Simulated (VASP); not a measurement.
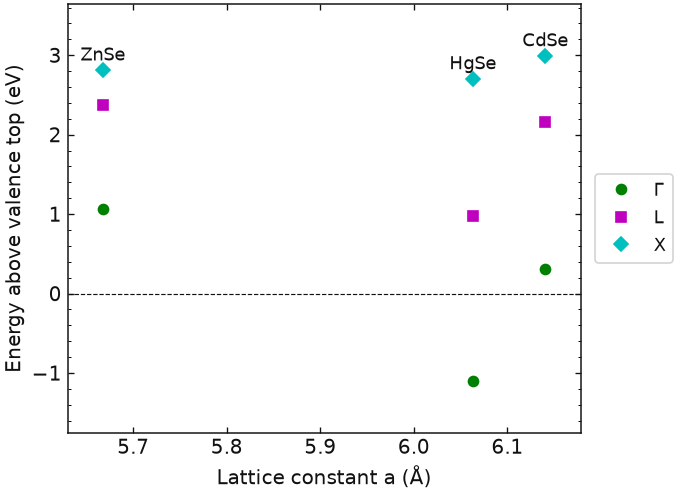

Lowest conduction level at each named k point, counted from the valence-band top at Γ, for three zincblende crystals against the lattice constant, each in its database cell. A negative value at Γ means that the s-like level, then filled, lies under the p-like triplet: the bands are inverted and there is no gap. All by VASP with LDA, without spin-orbit coupling, no moments; potentials: VASP PAW LDA potentials, release 64 (Se, Zn) (ZnSe); VASP PAW LDA potentials, release 64 (Hg, Se) (HgSe); VASP PAW LDA potentials, release 64 (Cd, Se) (CdSe).

### How does the value at Γ change from Zn to Hg?

ZnSe 1.07, CdSe 0.31 and HgSe −1.10 eV: it falls at each step to the heavier element.

```
compound  a (Å)    k mesh  Γ (eV)  L (eV)  X (eV)
    ZnSe  5.668  14×14×14    1.07    2.37    2.81
    HgSe  6.063  12×12×12   −1.10    0.98    2.70
    CdSe  6.141  12×12×12    0.31    2.16    2.99
```

Spin-orbit coupling is left out, which matters for Hg and Se. LDA, GGA and most meta-GGA functionals understate gaps. HgSe: the cell was derived from a database entry in an earlier step, so it needn't be the measured one. The usual form of CdSe is wurtzite, though both occur. The cell was derived from a database entry in an earlier step, so it needn't be the measured one. The cells aren't all at rest for this functional, so they lie at different pressures.

Run times: 3 timed runs behind this (inputs of 2 atoms) took 23 s to 28 min of wall time each, on one MPI rank of AMD EPYC 9R14 (Zen 4) or Intel Xeon Platinum 8488C (Sapphire Rapids). Launch command: `mpirun -np 1 vasp_std > vasp.out`. The hosts were shared with other jobs, which can slow a run.
